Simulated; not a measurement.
# A point defect in ZnSe2: what the electrons do

Supercell: a = 11.04 Å, b = 11.04 Å, c = 11.04 Å, α = 109.47°, β = 109.47°, γ = 109.47°.

The calculation used an electronic-structure code, DFT PBE, scalar-relativistic, plane waves, PAW.

Core electrons are frozen (PAW), so the maps are meaningful between the atoms, not at the nuclei.

## 1. The defect

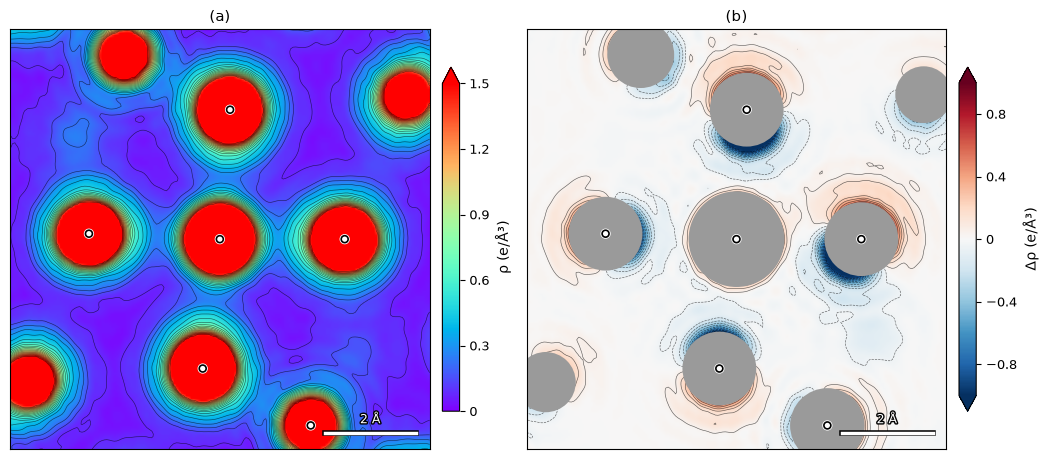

A point defect in ZnSe2, in a 48-site supercell (relaxed): (a) valence pseudo-density and (b) its difference from the perfect crystal, on a plane through the defect site (centre) and two of its neighbours; periodic copies of the defect may show near the edges. Circles mark nuclei; grey discs cover the cores in (b).

Host space group Pa-3; k mesh 1×1×1 (Γ alone, too coarse to place levels well against the band edges), Gaussian smearing of 0.05 eV; spin-polarised. The host cell comes from a database of computed structures, not from a measurement. The defect started at one place with small seeded moments; other sites and spin states weren't tried.

Q: Which defect is it: a zinc vacancy, a selenium vacancy or Y on a zinc site?

A: Y on a zinc site: the site holds an atom whose density differs from that of its host twins. Counted by group (filled d shells left out), the cell holds 1 valence electron more than the perfect one.

## 2. Spin

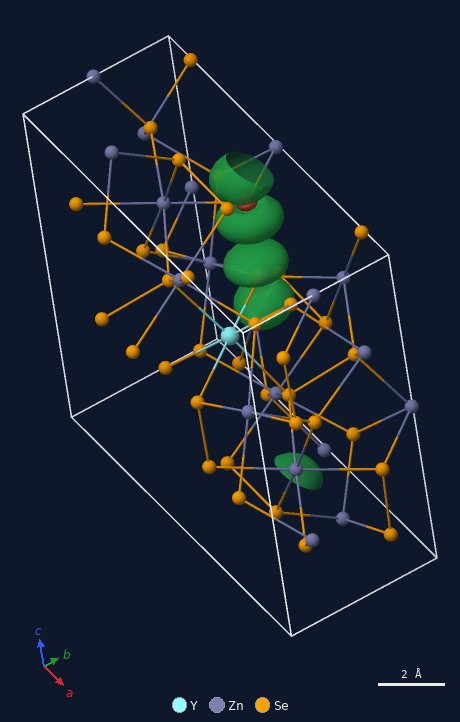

Y on a zinc site in ZnSe2 (48-site supercell, relaxed). Spin density (up less down): green surfaces at +0.02 and red ones at −0.02 e/Å³, in the supercell (defect at the centre) seen slightly off an axis.

Q: How large is the moment, and where does it sit?

A: The supercell carries 1.0 μB.
The unpaired spin is localised: about 70 % of it stands above the even share that like atoms far from the site hold, and about 40 % lies on the seven atoms within 2.9 Å of the site, out of 48. The largest shares are on one Se atom 4.1 Å from the site (40 %) and one Se atom 2.7 Å from the site (35 %).
Shares are sums over atomic cells sized by the Bader volumes.

## 3. States near the Fermi level

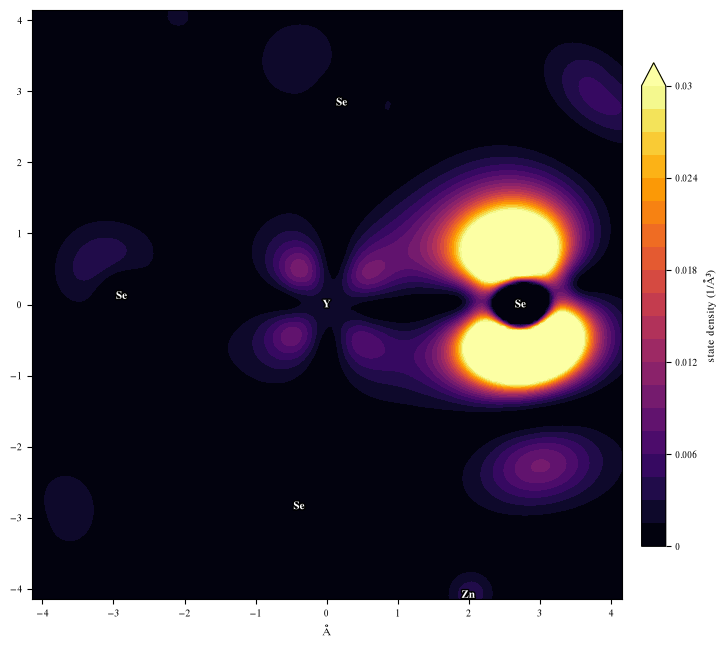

*Y on a zinc site in ZnSe2 (48-site supercell, relaxed). Density of the Kohn–Sham states between −0.25 and −0.19 eV from the Fermi level (set midway between the highest filled and lowest empty level), scaled to one electron: a map on a plane through the defect site (centre) and two of its neighbours; periodic copies of the defect may show near the edges.*

Q: Describe this state.

A: The state is localised: about 65 % of it stands above the even share that like atoms far from the site hold, and about 35 % lies on the seven atoms within 2.9 Å of the site, out of 48. The largest shares are on one Se atom 4.1 Å from the site (35 %) and one Se atom 2.7 Å from the site (30 %).
Shares are sums over atomic cells sized by the Bader volumes.
Projected on a minimal set of atomic orbitals, a measure other than the cells, its character is Se 4p (90 %).
The window holds 1 spin-orbital, filled, all of one spin.
The perfect supercell's gap on this k mesh is 1.1 eV (semilocal functionals narrow gaps, and a coarse mesh can miss the band edges).

## 4. Another window

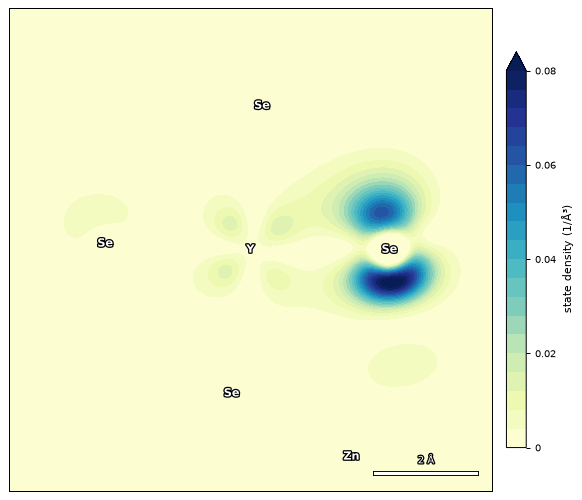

Y on a zinc site in ZnSe2 (48-site supercell, relaxed). Density of the Kohn–Sham states between +0.19 and +0.25 eV from the Fermi level (set midway between the highest filled and lowest empty level), scaled to one electron: a map on a plane through the defect site (centre) and two of its neighbours; periodic copies of the defect may show near the edges.

Q: Is this a localised defect state, and where does it sit?

A: The state is partly localised: about 60 % of it stands above the even share that like atoms far from the site hold, and about 35 % lies on the seven atoms within 2.9 Å of the site, out of 48. The largest shares are on one Se atom 4.1 Å from the site (30 %) and one Se atom 2.7 Å from the site (25 %).
- Shares are sums over atomic cells sized by the Bader volumes.
- Projected on a minimal set of atomic orbitals, a measure other than the cells, its character is Se 4p (85 %).
- The window holds 1 spin-orbital, empty, all of one spin.
- The perfect supercell's gap on this k mesh is 1.1 eV (semilocal functionals narrow gaps, and a coarse mesh can miss the band edges).

## 5. Changing the charge

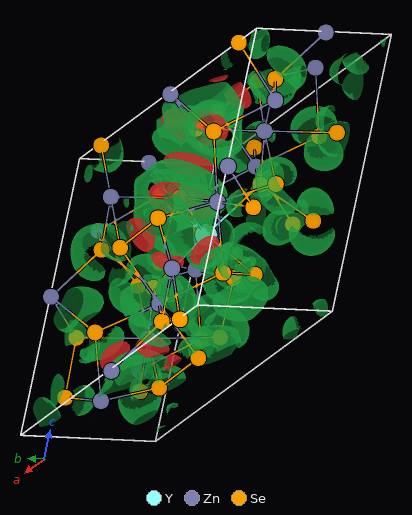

Y on a zinc site in ZnSe2 (48-site supercell, charge +1 at the neutral defect's positions). Change of density from the neutral defect, for each electron removed, positive where density is lost: green surfaces at +0.002 and red ones at −0.002 1/Å³, in the supercell (defect at the centre) seen at an oblique angle (the regions close to the nuclei are left out). Cores are masked to 1.0 Å (Y), 0.8 Å (Zn) and 0.8 Å (Se).

Host space group Pa-3; k mesh 1×1×1 (Γ alone, too coarse to place levels well against the band edges), Gaussian smearing of 0.05 eV; spin-polarised; the charge is compensated by a uniform background, with no correction for the cell's size. The host cell comes from a database of computed structures, not from a measurement. The defect started at one place with small seeded moments; other sites and spin states weren't tried.

Q: Where does the charge come from or go?

A: The map is the change of the whole density, so it holds the host's screening as well as the carrier: about 20 % of it stands above the even share that like atoms far from the site hold, and about 20 % lies on the seven atoms within 2.9 Å of the site, out of 48. The largest shares are on one Se atom 2.7 Å from the site (10 %) and one Se atom 4.1 Å from the site (10 %).
- Shares are sums over atomic cells sized by the Bader volumes.
- The moment goes from 1.0 to 0.1 μB; a value that isn't whole means levels partly filled under the smearing.
- The moment changes by about one μB, so the electron removed is of one spin; this alone doesn't say whether it belongs to the defect or to a host band.

Run times: 72 s (neutral defect), 5.6 s (perfect supercell), 22 s (state densities) and 76 s (charged defect), on 8 threads of Arm Neoverse V2 (shared host).
